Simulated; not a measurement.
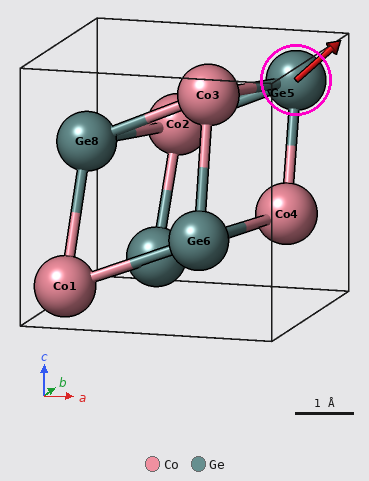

Crystalline CoGe (P2_13): Ge5 (one in each cell of 8 atoms) is moved towards the nearest copy of atom 1 (Co) at 2.355 Å, all else fixed. The picture shows the reference cell. The red arrows give the direction of positive displacement. The ringed atoms are those of the scanned coordinate. The picture is a ball-and-stick view of the cell of the calculation, seen slightly off an axis.

These are results of DFT r2SCAN, scalar-relativistic, plane waves, PAW, not measurements. (plane-wave cutoff 500 eV; k-point mesh 10 × 10 × 10; occupations gaussian; smearing width 0.15 eV; no spin polarisation). Energies (free energies at the smearing named) are counted from the relaxed crystal.

The input:
```yaml
crystal:
  lattice:
    - [4.5800378014, 0.0, 0.0]
    - [0.0, 4.5800378014, 0.0]
    - [0.0, 0.0, 4.5800378014]
  atoms:
    - { symbol: Co, position: [0.1363970907, 0.1363970907, 0.1363970907] }
    - { symbol: Co, position: [0.3636029093, 0.8636029093, 0.6363970907] }
    - { symbol: Co, position: [0.6363970907, 0.3636029093, 0.8636029093] }
    - { symbol: Co, position: [0.8636029093, 0.6363970907, 0.3636029093] }
    - { symbol: Ge, position: [0.8395857838, 0.8395857838, 0.8395857838] }
    - { symbol: Ge, position: [0.6604142162, 0.1604142162, 0.3395857838] }
    - { symbol: Ge, position: [0.3395857838, 0.6604142162, 0.1604142162] }
    - { symbol: Ge, position: [0.1604142162, 0.3395857838, 0.6604142162] }
basis:
  ecutwfc: 500
kpoints:
  mp_grid: { grid: [10, 10, 10] }
hamiltonian:
  xc: r2scan
scf:
  occupations: { method: gaussian, width: 0.15 }
output:
  forces: true
  stress: true
  eigenvalues: true
```

Launched with:
```bash
dft run input.yaml --threads 2 --pin off --max-ram 5120MiB --backend cpu --events-out ev --progress --plain --runs-dir out
```

> Predict the energy profile (the displacement: −0.1000, −0.0333, 0.0000, 0.0667, 0.1000 Å).

| displacement (Å) | E − E(ref) (meV/cell) |
| --- | --- |
| −0.1000 | 75.2 |
| −0.0333 | 8.4 |
| 0.0000 | 0.0 |
| 0.0667 | 34.3 |
| 0.1000 | 77.7 |

Of the computed points the lowest is at the displacement 0.00 Å, 0.0 meV/cell. The end points stand at 75.2 meV/cell (−0.10 Å) and 77.7 meV/cell (0.10 Å). The curvature at zero is about 15 eV/Å². The well is nearly symmetric. At the highest point the shortest interatomic distance is 2.25 Å, against 2.35 Å in the reference. The distortion takes the space group from P2_13 to R3.

Limits of the set-up: an element that often carries a moment was run without spin polarisation.

Time and hardware: 5 of the runs behind this (r2SCAN single point; inputs of 8 atoms) needed 1.7 to 1.9 min of wall time each (median 1.9 min), on 2 threads of Intel Xeon Platinum 8488C (Sapphire Rapids) or Intel Xeon at 2.5 GHz (Skylake/Cascade Lake). The hosts were shared, so the times are rough. The program was a development build.
